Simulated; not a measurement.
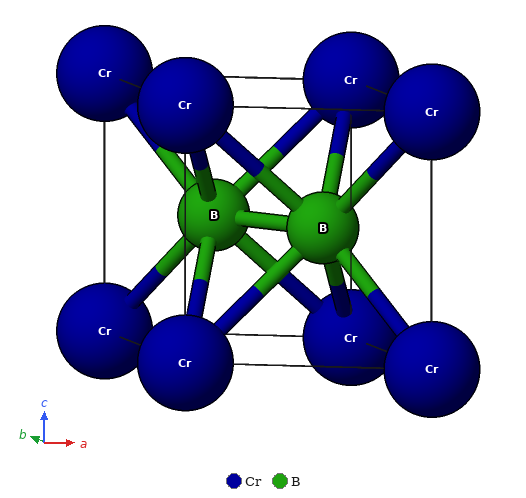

Ball-and-stick drawing of the structure, looking slightly off an axis. One conventional unit cell is framed, with atoms on its boundary repeated.

The box has a = 3.01 Å, b = 3.01 Å, c = 3.11 Å, α = 90.00°, β = 90.00°, γ = 120.00°.

Find the formula by counting the atoms in the cell.

CrB₂. The cell holds 1 Cr, 2 B, counting shared atoms by their share.

Which prototype does it follow?

AlB₂ type.

In how many dimensions do the bonds extend?

The bonds build a three-dimensional framework.

The model was built from a structure as deposited in the Crystallography Open Database. Earlier steps of the study may have refined or changed the cell and positions. The program was used for an electronic-structure calculation on it.

At this level of theory the cell isn't at rest (stretched, at -13 GPa), so its distances can differ from those at equilibrium, the more so the softer the solid.

Time and hardware: the PBE single point behind this (6 atoms in its input) took 1.9 min of wall time on one thread of Arm Neoverse V1, with a peak memory of 0.95 GiB. The host was shared, so the time is rough. The program was a development build.
